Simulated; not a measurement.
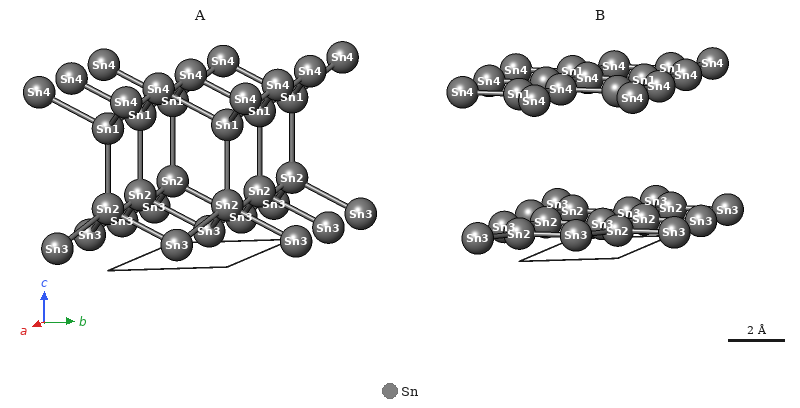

Two geometries of solid Sn (a generated structure, set up in P-3m1) (coarse preliminary run), drawn at one scale. One is the start of a relaxation, the other its converged end. The picture is a ball-and-stick view of the 2 × 1 repeat of the cell, outlined in the plane, without the vacuum, seen slightly off an axis.

These are results of DFT PBE+D3(BJ), scalar-relativistic, plane waves, PAW, not measurements. (plane-wave cutoff 420 eV; k-point mesh 6 × 6 × 1; occupations gaussian; smearing width 0.1 eV; no spin polarisation; cell and atoms relaxed; force threshold 0.05 eV/Å; at most 60 steps)

**Which geometry has the lower energy?**

Structure A is the relaxed one. Case: C → Sn on all its sites, cell and atoms relaxed. The largest moves relative to the cell and the layer's centre, 1.06 Å, are those of Sn1 and Sn2. Sn1 goes along the normal (−c). In the plane the drawn cell goes a 7.266 → 8.820 Å (+21.4 %), b 3.633 → 4.410 Å (+21.4 %). Near-neighbour distances that change, for instance: Sn1–Sn2 5.017 → 2.888 Å, Sn1–Sn4 2.098 → 2.825 Å. New near contacts form: Sn1–Sn2 (5.02 → 2.89 Å). Among the angles between lasting bonds that change: Sn3–Sn2–Sn3 120.0° → 102.6°. The space group stays P-3m1 (No. 164). After 13 accepted moves (16 points after the start) the energy has fallen by 5598 meV per atom. The largest force component goes from 0.096 to 0.023 eV/Å. The line search rejected the trial steps at points 12, 14 of the run, counted from 0. The SCF was repeated once at an unchanged geometry on a basis and grid sized afresh for the cell, which shifted the energy by 28.8 meV per atom at most.

Run time: the PBE+D3(BJ) cell relaxation behind this (4 atoms in its input) took 2.3 min (wall time) on one thread of Arm Neoverse V2, with a peak memory of 0.62 GiB. Command: `dft run input.yaml --threads 1 --pin off --max-ram 2560MiB --backend cpu --events-out ev --progress --plain --runs-dir out`. The host was shared, and the program was a development build.
